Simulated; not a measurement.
WTe2: single-point calculation

- system: WTe2 (P-6m2, 3 atoms in the cell)
- method: DFT, PBE, dispersion d3bjatm, plane waves, PAW, no spin polarisation

The structure was made by swapping elements on the sites of another compound; it need not be a known phase. Figures and captions count atoms from 1; the log counts them from 0 in places.

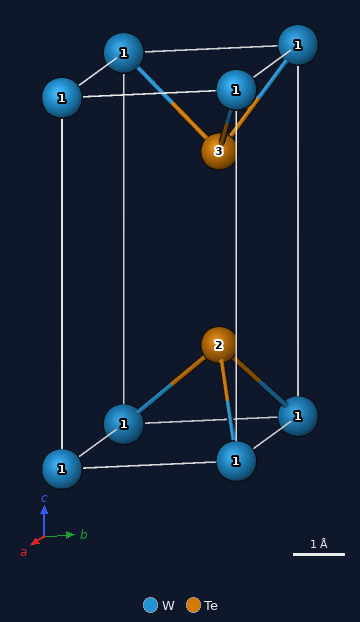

**Figure 1.** The structure (ball-and-stick view of the cell of the calculation, seen slightly off an axis; atoms are numbered from 1 in the order of the input).

Summary:

```json
{"quantity": "outcome", "value": "converged"}
{"quantity": "space group (tolerance 0.01 Å)", "value": "P-6m2 (187)"}
{"quantity": "electrons treated", "value": "46"}
{"quantity": "free energy", "value": "−24346.2416 eV"}
{"quantity": "Fermi energy", "value": "12.137 eV"}
{"quantity": "gap on the k-point mesh", "value": "0.97 eV"}
{"quantity": "pressure", "value": "0.41 GPa"}
{"quantity": "largest force (length of the vector)", "value": "0.003 eV/Å"}
{"quantity": "hardware", "value": "1 thread of Arm Neoverse V2, 112 GiB of memory available, shared host"}
{"quantity": "wall time", "value": "7.8 s"}
{"quantity": "peak memory", "value": "0.33 GiB"}
```

Remarks:

Settings chosen away from the usual ones: hamiltonian.dispersion set to d3bjatm (from d3bj); basis.ecutwfc set to 350 eV (from 420). These settings are looser than, or depart from, a standard set-up, so the numbers are not reference values for this system. Warnings of the run: the cutoff is below the recommended one. Spin–orbit coupling is left out, which matters for W.

The input:
```yaml
crystal:
  lattice:
    - [3.4987939449, 0.0, 0.0]
    - [-1.7493969724, 3.0300444389, 0.0]
    - [0.0, 0.0, 7.6307851957]
  atoms:
    - { symbol: W, position: [0.0, 0.0, 0.0] }
    - { symbol: Te, position: [0.3333333333, 0.6666666667, 0.2393922652] }
    - { symbol: Te, position: [0.3333333333, 0.6666666667, 0.7606077348] }
basis:
  ecutwfc: "350 eV"
kpoints:
  mp_grid: { grid: [12, 12, 4] }
hamiltonian:
  xc: pbe
  dispersion: d3bjatm
scf:
  occupations: { method: gaussian, width: 0.02 }
output:
  forces: true
  eigenvalues: true
  stress: true
```

Run as:
```bash
dft run input.yaml --threads 1 --pin off --max-ram 2560MiB --backend cpu --events-out ev --progress --plain --runs-dir out
```

Output:
```
Warning: basis.ecutwfc = 350 eV is below the records' recommended 420 eV, and the density's cutoff is lower with it unless basis.ecutrho_ratio is high enough to keep the records' density cutoff: compare with a run at a higher cutoff
Engine: dft, aarch64-unknown-linux-gnu
Pseudopotentials: kind: paw
Pseudopotential: W, paw, valence charge 14, recommended cutoff 420 eV (normal), W.paw
Pseudopotential: Te, paw, valence charge 16, recommended cutoff 420 eV (normal), Te.paw
Functional definition: PBE
  parameter kappa = 0.804
  parameter beta = 0.06672455060314922
  exchange = pbe_x(kappa = kappa, mu = beta*pi^2/3)
  correlation = pbe_c(beta = beta)
Crystal: 3 atoms, lattice volume = 80.898 Å³
Basis set: ecut = 350 eV, 1199 PW (Γ), exchange–correlation on 48×48×96 points (8 copies of the dense FFT grid, shifted against one another)
Bands: 28, of which v1, the nominal top of the filled ones, is band 23 counted from 1 (22 counted from 0)
Symmetry: 12 space group operations
Space group: P-6m2 (ITA 187), of the structure as read, at distance tolerance 4.3e-5 Å
k-points: 57 of 576 (time reversal used)
Non-local potential: W, projectors of the file, l = 0: 3, l = 1: 2, l = 2: 2, l = 3: 1
Non-local potential: Te, projectors of the file, l = 0: 2, l = 1: 2, l = 2: 2, l = 3: 2
PAW form: soft (Blöchl's): semilocal exchange-correlation on the pseudo side does not see the compensation charge
PAW one-centre angular grid: W, 590 points (default); XC on 64 Gauss nodes
PAW one-centre angular grid: Te, 590 points (default); XC on 64 Gauss nodes
Initial density: superposition of atomic densities (neutral atoms: chi_scale 0, normalization atom), corrected by the library's trained network
Initial wavefunctions: pseudopotential atomic-orbital guess
Functional: x = pbe(κ = 0.804, μ = 0.2195149727645171), c = pbe(β = 0.06672455060314922)
SCF iter   1: F=—  HF=-24346.236118 eV  |F-HF|=—  |Δ(HF+E_count)|=         —  Δρ=4.08e-3  dr2=1.01e-2  ethr=1.77e-3  ⟨swp⟩=6.6  Hψ=7910  notcnv=0
preconditioner: auto → Resta (q_TF=auto, 2.483 Å⁻¹)  ε∞=6.2  [insulator: Δε(μ)=0.993 eV  Ē_g=7.716 eV  σ=0.020 eV  W_gap=1.00  n_scr=24 (ndim 8)  ℏωp=17.5 eV  f_vac=0.100  D(μ)=0.00/eV (n_scr^D=0)  ε∞_Penn≈6.2]
SCF iter   2: F=—  HF=-24346.239667 eV  |F-HF|=—  |Δ(HF+E_count)|=   3.55e-3  Δρ=2.41e-3  dr2=3.58e-3  ethr=2.20e-5  ⟨swp⟩=2.0  Hψ=2343  notcnv=0  defer=57
SCF iter   3: F=—  HF=-24346.241596 eV  |F-HF|=—  |Δ(HF+E_count)|=   1.93e-3  Δρ=4.76e-4  dr2=6.49e-4  ethr=7.79e-6  ⟨swp⟩=2.0  Hψ=2277  notcnv=0
automatic band count: iteration 3 solves 27 bands in place of 28: the levels show a gap, and the empty bands left out lie too high to hold charge; the band table lists the bands solved (type scf.n_extra_bands for more)
SCF iter   4: F=—  HF=-24346.241547 eV  |F-HF|=—  |Δ(HF+E_count)|=   4.95e-5  Δρ=2.35e-4  dr2=7.14e-5  ethr=1.41e-6  ⟨swp⟩=2.0  Hψ=1863  notcnv=0
SCF iter   5: F=—  HF=-24346.241620 eV  |F-HF|=—  |Δ(HF+E_count)|=   7.32e-5  Δρ=7.44e-5  dr2=2.02e-5  ethr=1.55e-7  ⟨swp⟩=2.0  Hψ=2034  notcnv=0
SCF iter   6: F=—  HF=-24346.241626 eV  |F-HF|=—  |Δ(HF+E_count)|=   6.69e-6  Δρ=3.05e-5  dr2=2.65e-6  ethr=4.40e-8  ⟨swp⟩=2.0  Hψ=1908  notcnv=0
SCF iter   7: F=-24346.241629 eV  HF=-24346.241629 eV  |F-HF|=1.95e-7  |Δ(HF+E_count)|=   2.27e-6  Δρ=6.75e-6  dr2=5.33e-8  ethr=2.17e-10  ⟨swp⟩=4.9  Hψ=6714  notcnv=0
SCF 1 converged in 7 iterations: F = -24346.241629 eV  dr2 = 5.33e-8
  greatest PAW one-centre occupation: 0.999 electrons in one spin orbital (limit 2), on the W atom at site 0 (counted from 0), in its partial waves of l = 0
```

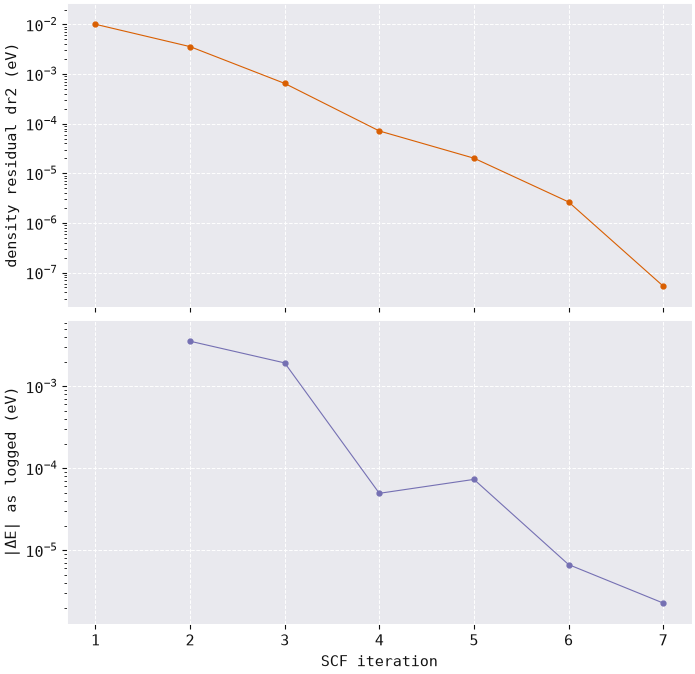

**Figure 2.** Convergence of the self-consistent field: density residual dr2 and size of the energy change against the SCF iteration. The residual falls at every step.

```
SCF converged after 7 iterations
Free energy (F): -24346.241629 eV
Harris-Foulkes:  -24346.241629 eV  (|F-HF|=1.95e-7)
Internal energy: -24346.241629 eV  (E = F + TS)
E sigma→0 (E₀):  -24346.241629 eV
Fermi energy:    12.137115 eV
--- Per-component energies (eV) ---
  E_band       = -658.447843
  E_kinetic    = 814.032342
  E_local      = -4270.934186  (includes V_loc(G=0)·N_el)
  E_nonlocal   = -618.295467
  E_hartree    = 2375.840645
  E_xc         = -516.220399
  E_vxc        = -448.120866  (∫ρ·V_xc dr)
  E_paw        = -17888.434481  (= ΣΔE_a)
  E_vpaw       = -886.805396  (= ΣTr[D̂ρ^β])
  E_aug_tail   = -0.001352  (compensation charges beyond the density's cutoff)
  E_ewald      = -4240.840555
  E_disp       = -1.388175  (pairwise vdW)
  E_smearing   = -0.000000  (= −TS)
  E_closure    = -0.000000  (closes the sum)
  Σ components = -24346.241629   (vs F -24346.241629, Δ=0.00e0)
--- Forces (eV/Å), atoms counted from 1 ---
  atom   1  W      0.00000000     0.00000000     0.00000000
  atom   2  Te     0.00000000    -0.00000000     0.00303238
  atom   3  Te     0.00000000    -0.00000000    -0.00303238
  max |Σ_I F_I| component: 6.01e-17 eV/Å
--- Stress (GPa, compression-positive) ---
        0.402075       0.000000       0.000000
        0.000000       0.402075       0.000000
        0.000000       0.000000       0.433837
  P = ⅓ Tr σ = 0.4127 GPa (4.127 kbar)
--- Band table (eV; the first three rows and the last of 57) ---
  k-point 0: bands = ["-62.2358", "-26.5225", "-26.4651", "-26.4651", "-25.0480", "-25.0480", "-25.0362", "-25.0362", "-24.9871", "-24.9871", "-24.9796", "-24.9735", "-24.9735", "-24.9696", "-1.6467", "-0.3589", "5.4947", "9.8427", "9.8427", "10.3327", "10.5744", "10.7777", "10.7777", "14.8626", "14.8626", "14.9891", "14.9891"]
  k-point 1: bands = ["-62.2358", "-26.5225", "-26.4651", "-26.4651", "-25.0480", "-25.0480", "-25.0363", "-25.0363", "-24.9873", "-24.9873", "-24.9788", "-24.9733", "-24.9733", "-24.9704", "-1.5992", "-0.4498", "5.7823", "9.3204", "9.8479", "9.8479", "10.7696", "10.7696", "11.1648", "14.7831", "14.7831", "15.0789", "15.0789"]
  k-point 2: bands = ["-62.2358", "-26.5225", "-26.4651", "-26.4651", "-25.0480", "-25.0480", "-25.0363", "-25.0363", "-24.9875", "-24.9875", "-24.9777", "-24.9732", "-24.9732", "-24.9715", "-1.5445", "-0.5462", "6.1517", "8.6348", "9.8532", "9.8532", "10.7614", "10.7614", "11.3582", "14.7361", "14.7361", "15.1364", "15.1364"]
  k-point 56: bands = ["-62.2314", "-26.5466", "-26.5441", "-26.5333", "-25.0359", "-25.0346", "-25.0324", "-25.0215", "-24.9940", "-24.9938", "-24.9620", "-24.9580", "-24.9576", "-24.9544", "1.0963", "1.1665", "6.5269", "6.6837", "7.4653", "8.1569", "8.6748", "9.1512", "11.6524", "12.8250", "13.2518", "14.8395", "15.8636"]
```
